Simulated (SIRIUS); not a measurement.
# WC: 7 runs along one coordinate

System: WC (Fm-3m, 2 atoms in the cell).
Method: Kohn-Sham DFT of a periodic cell, PBEsol, dojo-sr-pbesol-0.4.1-standard, no spin polarisation (SIRIUS 7.12.0).

The 7 runs differ only in the geometry, by an even scaling of the cell at fixed fractional positions. The structure derives from a Materials Project entry.

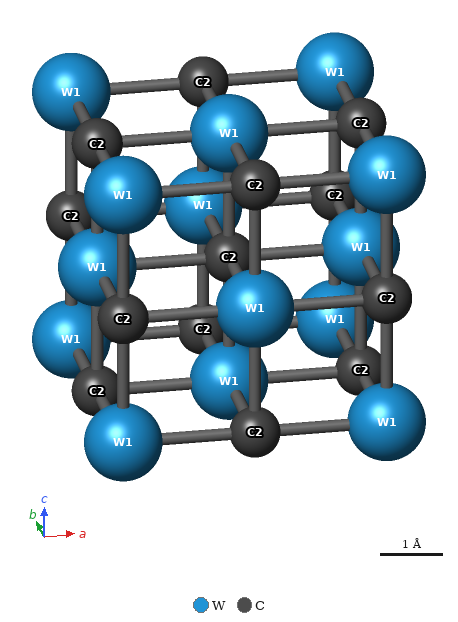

Figure 1. The structure of run 4 (ball-and-stick view of the cell 4 times as large as that of the calculation, set on its symmetry axes, seen at an oblique angle; atoms are numbered from 1 in the order of the input). An atom can appear more than once, as a periodic image.

### Input of run 4
```
{
  "control": {
    "processing_unit": "cpu",
    "verbosity": 2,
    "num_bands_to_print": 16,
    "print_forces": true,
    "print_stress": true
  },
  "parameters": {
    "electronic_structure_method": "pseudopotential",
    "xc_functionals": ["XC_GGA_X_PBE_SOL", "XC_GGA_C_PBE_SOL"],
    "gk_cutoff": 9.1,
    "pw_cutoff": 18.2,
    "ngridk": [10, 10, 10],
    "shiftk": [0, 0, 0],
    "smearing": "fermi_dirac",
    "smearing_width": 0.0018374661,
    "num_bands": 16,
    "num_mag_dims": 0,
    "num_dft_iter": 100,
    "energy_tol": 1e-08,
    "density_tol": 1e-06
  },
  "iterative_solver": {
    "type": "davidson",
    "min_tolerance": 1e-10
  },
  "mixer": {
    "type": "anderson",
    "beta": 0.7,
    "max_history": 8
  },
  "settings": {
    "tol_ne": 1e-10,
    "pseudo_grid_cutoff": 6.5
  },
  "unit_cell": {
    "lattice_vectors": [
      [0.0, 4.143572237849, 4.143572237849],
      [4.143572237849, 0.0, 4.143572237849],
      [4.143572237849, 4.143572237849, 0.0]
    ],
    "atom_coordinate_units": "lattice",
    "atom_types": ["W", "C"],
    "atom_files": {
      "W": "W.json",
      "C": "C.json"
    },
    "atoms": {
      "W": [
        [0.0, 0.0, 0.0]
      ],
      "C": [
        [0.5, 0.5, 0.5]
      ]
    }
  }
}
```

Command:
```bash
upf_to_json W.upf
upf_to_json C.upf
OMP_NUM_THREADS=1 sirius.scf --input=sirius.json --output=out.json --task=0
```

Lattice vectors (Å) and fractional positions of run 4:
```
   0.000000    2.192684    2.192684
   2.192684    0.000000    2.192684
   2.192684    2.192684    0.000000
W   0.000000  0.000000  0.000000
C   0.500000  0.500000  0.500000
```

Run 6 has the same physical settings and fractional positions; its lattice vectors (Å) are:
```
   0.000000    2.221538    2.221538
   2.221538    0.000000    2.221538
   2.221538    2.221538    0.000000
```

### Results, with one run withheld

```tsv
run	volume per atom (Å³)	free energy per atom, from the lowest run given (meV)	pressure (GPa)
1	9.910	15.56	14.74
2	10.120	2.11	5.64
3	10.331	0.00	−2.53
4	10.542	8.09	−9.85
5	10.753	25.31	−16.42
6	10.964	?	?
7	11.175	83.49	−27.59
```

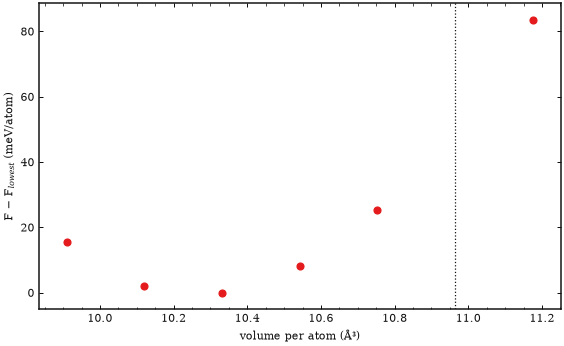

Figure 2. Free energy per atom of the runs given; the dotted line marks run 6.

Estimate the energy of run 6 from the others.

A cubic polynomial in V^(−2/3) (the Birch–Murnaghan form), fitted to the 6 runs given, misses them by at most 0.01 meV per atom. With x = V^(−2/3) − 0.20910 Å⁻², it reads F = 3.7327 − 3247.6 x + 6.2259e+05 x² + 5.7964e+05 x³ (meV per atom). At run 6 it gives 50.74 meV per atom, and the run itself gives 50.73. The slope of the fit gives a pressure −dF/dV of −22.19 GPa there, and the run prints −22.31 GPa. The two needn't agree exactly: the fit is approximate, and the printed stress is taken on a finite basis. The fit has its minimum at 10.267 Å³ per atom, where V d²F/dV² gives 390 GPa: the bulk modulus at this level, since symmetry fixes the shape and the positions.

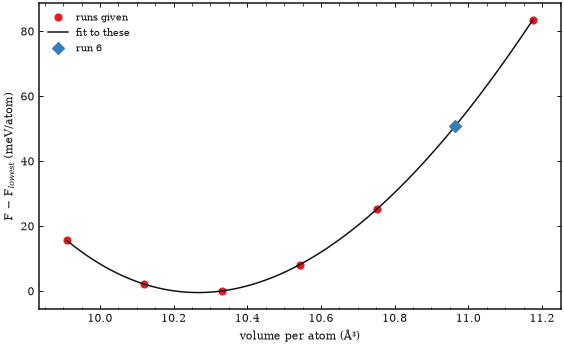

Figure 3. The fit and the withheld run.

### Some lines of the output (run 6)
```
[...]
[find] Efermi                         :       0.75983444
[find] Total energy                   :     -81.81739378 (Ha),    -163.63478755 (Ry)
[find] Free energy (E-TS)             :     -81.81763871 (Ha),    -163.63527743 (Ry)
[find] Efermi                         :       0.75982868
[find] Total energy                   :     -81.81739378 (Ha),    -163.63478756 (Ry)
[find] Free energy (E-TS)             :     -81.81763871 (Ha),    -163.63527742 (Ry)
[find] Efermi                         :       0.75983099
[find] Total energy                   :     -81.81739381 (Ha),    -163.63478763 (Ry)
[find] Efermi                         :       0.75983259
[find] Total energy                   :     -81.81739382 (Ha),    -163.63478764 (Ry)
[find] Efermi                         :       0.75983264
[find] Total energy                   :     -81.81739382 (Ha),    -163.63478765 (Ry)
[find] Efermi                         :       0.75983242
[find] Efermi                         :       0.75983207
```

Notes: Spin–orbit coupling is left out, which matters for W.

Run times: 7 timed runs behind this (PBEsol single point; inputs of 2 atoms) took 20 to 27 s of wall time each (median 22 s), on one thread of Intel Xeon 6975P-C (Granite Rapids). The hosts were shared with other jobs, which can slow a run.
